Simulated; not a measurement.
# CsFe$_{2}$As$_{2}$: 6 runs along one coordinate

System: CsFe$_{2}$As$_{2}$ (I4/mmm, 5 atoms in the cell).
Method: Kohn-Sham DFT of a periodic cell, PBE, built-in PAW, spin-polarised.

The 6 runs differ only in the geometry, by an even scaling of the cell at fixed fractional positions. The structure derives from a Materials Project entry.

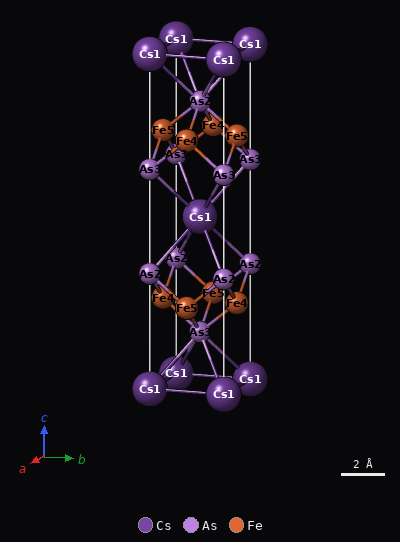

Figure 1. The structure of run 4 (ball-and-stick view of the cell 2 times as large as that of the calculation, set on its symmetry axes, seen slightly off an axis; atoms are numbered from 1 in the order of the input).

## Input of run 4
```yaml
crystal:
  lattice:
    - [-1.8479939643, 1.8479939643, 8.0594664943]
    - [1.8479939643, -1.8479939643, 8.0594664943]
    - [1.8479939643, 1.8479939643, -8.0594664943]
  atoms:
    - { symbol: Cs, position: [0.0, 0.0, 0.0] }
    - { symbol: As, position: [0.34436788, 0.34436788, 0.0] }
    - { symbol: As, position: [0.65563212, 0.65563212, 0.0] }
    - { symbol: Fe, position: [0.25, 0.75, 0.5], spin: 3.0 }
    - { symbol: Fe, position: [0.75, 0.25, 0.5], spin: 3.0 }
hamiltonian:
  xc: pbe
  pseudopotentials: { kind: paw }
magnetization:
  spin_polarized: true
kpoints:
  mp_grid: { grid: [10, 10, 10] }
scf:
  occupations: { method: fermi_dirac, width: 0.05 }
output:
  forces: true
  stress: true
  eigenvalues: true
```

Command:
```bash
dft run input.yaml --threads 2 --pin off --max-ram 5120MiB --backend cpu --events-out ev --progress --plain --runs-dir out
```

Run 3 differs from it as follows:
```diff
-    - [-1.8479939643, 1.8479939643, 8.0594664943]
-    - [1.8479939643, -1.8479939643, 8.0594664943]
-    - [1.8479939643, 1.8479939643, -8.0594664943]
+    - [-1.8235143407, 1.8235143407, 7.9527060231]
+    - [1.8235143407, -1.8235143407, 7.9527060231]
+    - [1.8235143407, 1.8235143407, -7.9527060231]
```

## Results, with one run withheld

```csv
run,volume per atom (Å³),"free energy per atom, from the lowest run given (meV)",pressure (GPa)
1,20.292,17.59,5.32
2,20.724,6.07,3.28
3,21.155,?,?
4,22.019,0.00,−1.49
5,22.451,5.72,−2.73
6,22.882,14.59,−3.83
```

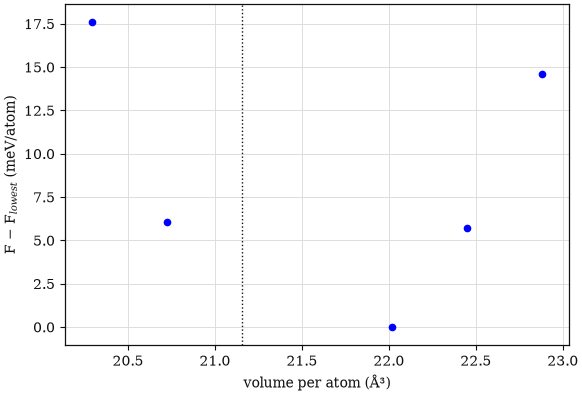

Figure 2. Free energy per atom of the runs given; the dotted line marks run 3.

Estimate the energy of run 3 from the others.

A cubic polynomial in V^(−2/3) (the Birch–Murnaghan form), fitted to the 5 runs given, misses them by at most 0.01 meV per atom. With x = V^(−2/3) − 0.12879 Å⁻², it reads F = −2.1168 − 400.54 x + 6.7832e+05 x² + 2.7597e+06 x³ (meV per atom). At run 3 it gives −0.31 meV per atom, and the run itself gives −0.30. The slope of the fit gives a pressure −dF/dV of 1.50 GPa there, and the run prints 1.49 GPa. The fit has its minimum at 21.562 Å³ per atom, where V d²F/dV² gives 74.9 GPa. Cell shape and fractional positions are held, so this is the stiffness under even scaling; the relaxed bulk modulus wasn't computed.

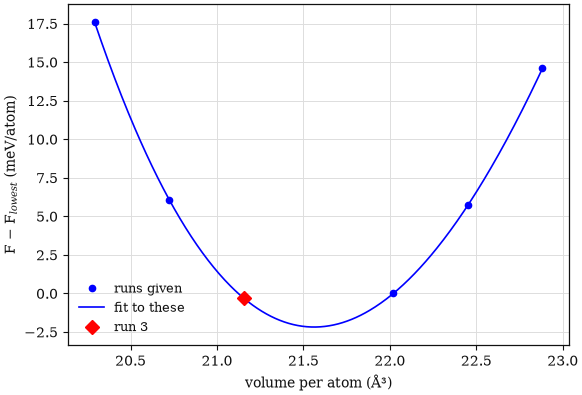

Figure 3. The fit and the withheld run.

## Output, shortened to warnings, some set-up lines, iterations and results (run 3)
```
Basis set: ecut = 420 eV, 2079 PW (Γ), FFT grids on a1+a3, a2+a3, a3, exchange–correlation on 50×50×120 points (8 copies of the dense FFT grid, shifted against one another)
Symmetry: 16 space group operations
k-points: 102 of 1000
Initial density: superposition of atomic densities (chi_scale 0.1, normalization cell, long waves kept (reshape's long-wave potential 0.14 eV rms))
[...]
SCF iter   1: F=—  HF=-24345.008429 eV  |F-HF|=—  |Δ(HF+E_count)|=         —  Δρ=6.46e-2 (↑6.46e-2 ↓3.88e-2)  dr2=4.68e0  dr2_m=2.21e0  M=3.583 μB ∫|m|=4.134 μB  β_m=0.30  …
SCF iter   2: F=—  HF=-24344.415615 eV  |F-HF|=—  |Δ(HF+E_count)|=   5.93e-1  Δρ=4.32e-2 (↑4.30e-2 ↓4.32e-2)  dr2=2.13e0  dr2_m=1.60e0  M=3.232 μB ∫|m|=3.870 μB  β_m=0.65  …
SCF iter   3: F=—  HF=-24345.726163 eV  |F-HF|=—  |Δ(HF+E_count)|=    1.31e0  Δρ=3.86e-2 (↑3.86e-2 ↓1.47e-2)  dr2=6.63e-1  dr2_m=5.81e-1  M=2.308 μB ∫|m|=3.077 μB  β_m=0.70  …
SCF iter   4: F=—  HF=-24345.383331 eV  |F-HF|=—  |Δ(HF+E_count)|=   3.43e-1  Δρ=1.13e-2 (↑8.80e-3 ↓1.13e-2)  dr2=5.98e-1  dr2_m=1.21e-2  M=1.841 μB ∫|m|=2.656 μB  β_m=0.70  …
SCF iter   5: F=—  HF=-24345.300479 eV  |F-HF|=—  |Δ(HF+E_count)|=   8.29e-2  Δρ=2.29e-3 (↑2.29e-3 ↓2.24e-3)  dr2=2.31e-2  dr2_m=6.23e-4  M=1.934 μB ∫|m|=2.682 μB  β_m=0.67  …
[... 7 lines ...]
SCF iter  13: F=—  HF=-24345.318719 eV  |F-HF|=—  |Δ(HF+E_count)|=   1.42e-6  Δρ=1.00e-5 (↑7.80e-6 ↓1.00e-5)  dr2=1.15e-6  dr2_m=4.57e-9  M=2.015 μB ∫|m|=2.753 μB  β_m=0.95  …
SCF iter  14: F=—  HF=-24345.318719 eV  |F-HF|=—  |Δ(HF+E_count)|=   3.78e-8  Δρ=6.57e-6 (↑6.57e-6 ↓3.92e-6)  dr2=1.39e-7  dr2_m=5.26e-9  M=2.015 μB ∫|m|=2.753 μB  β_m=0.97  …
SCF iter  15: F=—  HF=-24345.318719 eV  |F-HF|=—  |Δ(HF+E_count)|=   1.66e-8  Δρ=1.62e-6 (↑1.62e-6 ↓1.55e-6)  dr2=1.08e-8  dr2_m=3.69e-11  M=2.015 μB ∫|m|=2.753 μB  β_m=0.99  …
SCF iter  16: F=-24345.318719 eV  HF=-24345.318719 eV  |F-HF|=4.76e-8  |Δ(HF+E_count)|=   3.93e-9  Δρ=4.01e-6 (↑1.87e-6 ↓4.01e-6)  dr2=5.05e-8  dr2_m=1.40e-9  M=2.015 μB …
SCF 1 converged in 16 iterations: F = -24345.318719 eV  dr2 = 5.05e-8
SCF converged after 16 iterations
Magnetization: 2.0145 μB (36.5073 up, 34.4927 down)
Absolute magnetization: 2.7494 μB (∫|ρ↑−ρ↓|, with the PAW one-centre terms)
Spin contamination: 0.1097 ħ² per cell (⟨S²⟩ above its minimum at these occupations)
Per-site moments (μB) at R_I (Å): [(-0.014538731026945721, 1.4745348721341367), (-0.08022841639540393, 0.9742413017221354), (-0.08022841639540358, 0.9742413017221351), (1.152143046574545, 0.9742413017221351), (1.1521430465745448, 0.9742413017221351)]
Free energy (F): -24345.318719 eV
Harris-Foulkes:  -24345.318719 eV  (|F-HF|=4.76e-8)
Internal energy: -24345.286859 eV  (E = F + TS)
E sigma→0 (E₀):  -24345.302789 eV
Entropy (-TS):   -0.031859 eV (-6.372 meV/atom)
Fermi energy:    11.444771 eV
--- Per-component energies (eV) ---
  E_band       = -1082.146578
  E_kinetic    = 1058.613700
  E_local      = -14297.340899  (includes V_loc(G=0)·N_el)
  E_nonlocal   = -875.413280
  E_hartree    = 6889.558911
  E_xc         = -571.358798
  E_vxc        = -592.540290  (∫ρ·V_xc dr)
  E_paw        = -11469.537040  (= ΣΔE_a)
  E_vpaw       = -154.558657  (= ΣTr[D̂ρ^β])
  E_aug_tail   = 0.001620  (compensation charges beyond the density's cutoff)
  E_ewald      = -5079.811074
  E_smearing   = -0.031859  (= −TS)
  E_closure    = 0.000000  (closes the sum)
  Σ components = -24345.318719   (vs F -24345.318719, Δ=0.00e0)
--- Forces (eV/Å), atoms counted from 1 ---
  atom   1  Cs     0.00000000     0.00000000     0.00000000
  atom   2  As    -0.00000000    -0.00000000    -0.33572705
  atom   3  As    -0.00000000    -0.00000000     0.33572705
  atom   4  Fe     0.00000000     0.00000000     0.00000000
  atom   5  Fe     0.00000000     0.00000000     0.00000000
  max |Σ_I F_I| component: 1.11e-16 eV/Å
--- Stress (GPa, compression-positive) ---
        2.564158      -0.000000       0.000000
       -0.000000       2.564158      -0.000000
        0.000000      -0.000000      -0.655611
  P = ⅓ Tr σ = 1.4909 GPa (14.909 kbar)
```

Cost: 6 timed runs behind this (PBE single point; inputs of 5 atoms) needed 39 to 50 s of wall time each (median 45 s), on 2 threads of Arm Neoverse V2. The hosts were shared, so the times are rough. The program was a development build.
